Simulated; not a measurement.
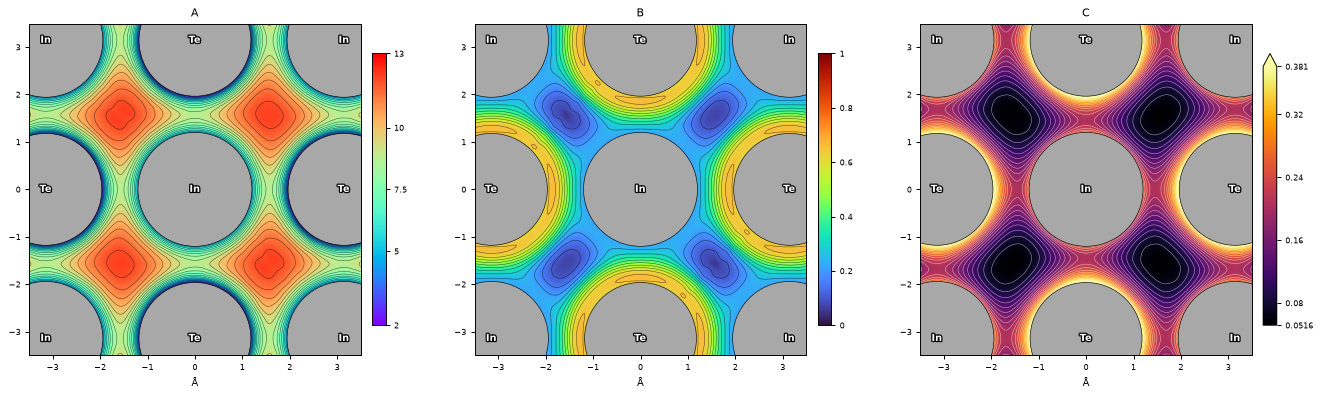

InTe: 3 fields on the (010) plane of the conventional cell, with unlabelled colour scales. Grey discs cover the atomic cores.

Space group Fm-3m; computed without spin polarisation.

Method: DFT PBE, scalar-relativistic, plane waves, PAW.

```cif
data_structure
_symmetry_space_group_name_H-M 'P 1'
_symmetry_Int_Tables_number 1
_cell_length_a 6.2852
_cell_length_b 6.2852
_cell_length_c 6.2852
_cell_angle_alpha 90.000
_cell_angle_beta 90.000
_cell_angle_gamma 90.000
_cell_volume 248.29
loop_
_atom_site_label
_atom_site_type_symbol
_atom_site_fract_x
_atom_site_fract_y
_atom_site_fract_z
_atom_site_occupancy
In1 In 0.00000 0.00000 0.00000 1
In2 In 0.50000 0.50000 0.00000 1
In3 In 0.50000 0.00000 0.50000 1
In4 In 0.00000 0.50000 0.50000 1
Te1 Te 0.50000 0.00000 0.00000 1
Te2 Te 0.00000 0.50000 0.00000 1
Te3 Te 0.00000 0.00000 0.50000 1
Te4 Te 0.50000 0.50000 0.50000 1
```

Q: Which field does each panel show? The fields are: electron localisation function, electrostatic potential energy of an electron and valence pseudo-density.

A: Panel A: electrostatic potential energy of an electron (low next to the atoms, rising into the space between them). Panel B: electron localisation function. Panel C: valence pseudo-density. From the grid: In–Te (3.14 Å): ρ is about 0.22 e/Å³ halfway; the ELF peaks at about 0.65 in the valence shell of Te, 1.3 Å from its nucleus, and drops to about 0.20 between the two atoms.

A run of the PBE cell relaxation behind this (2 atoms in its input) needed 16 s of wall time on one thread of Arm Neoverse V2, with a peak memory of 0.38 GiB. Launch command: `dft run input.yaml --threads 1 --pin off --max-ram 2560MiB --backend cpu --events-out ev --progress --plain --runs-dir out`. The host was shared, so the time is rough. The program was a development build.
